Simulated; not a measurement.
Read the following structure.

```cif
data_structure
_symmetry_space_group_name_H-M 'P 1'
_symmetry_Int_Tables_number 1
_cell_length_a 5.5632
_cell_length_b 2.9769
_cell_length_c 4.1472
_cell_angle_alpha 90.000
_cell_angle_beta 90.000
_cell_angle_gamma 90.000
_cell_volume 68.68
loop_
_atom_site_label
_atom_site_type_symbol
_atom_site_fract_x
_atom_site_fract_y
_atom_site_fract_z
_atom_site_occupancy
Mn1 Mn 0.17588 0.25000 0.12083 1
Mn2 Mn 0.32412 0.75000 0.62083 1
Mn3 Mn 0.67588 0.25000 0.37917 1
Mn4 Mn 0.82412 0.75000 0.87917 1
B1 B 0.03410 0.25000 0.61280 1
B2 B 0.46590 0.75000 0.11280 1
B3 B 0.53410 0.25000 0.88720 1
B4 B 0.96590 0.75000 0.38720 1
```

Question: What would you see if this were drawn?

Answer: The stoichiometry is MnB. It is primitive orthorhombic, space group Pnma (No. 62). Counting shared atoms by their share gives 4 Mn, 4 B, or 8 atoms. Mn bonds to seven B at 2.19 to 2.25 Å. Around each B lie seven Mn and two B (2.19 to 2.25 Å to Mn, 1.80 Å to B). Some metal-metal contacts may not be counted. The bonds build a three-dimensional framework.

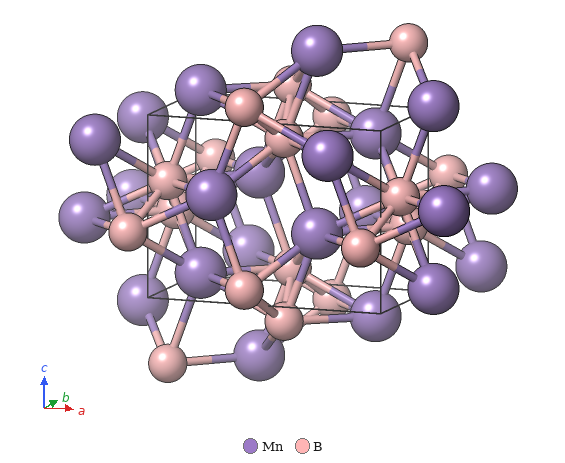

A ball-and-stick rendering, viewed slightly off an axis. The wireframe shows the conventional unit cell. Bonded atoms from the next cells complete the picture. Colours: manganese light purple, boron pink.

The initial geometry was a measured structure from the Crystallography Open Database. Earlier steps of the study may have refined or changed the cell and positions. It was run through an electronic-structure code as a DFT input.

At this level of theory the cell isn't at rest (stretched, at -7 GPa), so its distances can differ from those at equilibrium, the more so the softer the solid.

Cost: the run behind this (8 atoms in its input) took 33 s of wall time on 2 threads (processor not recorded). The program was a development build.
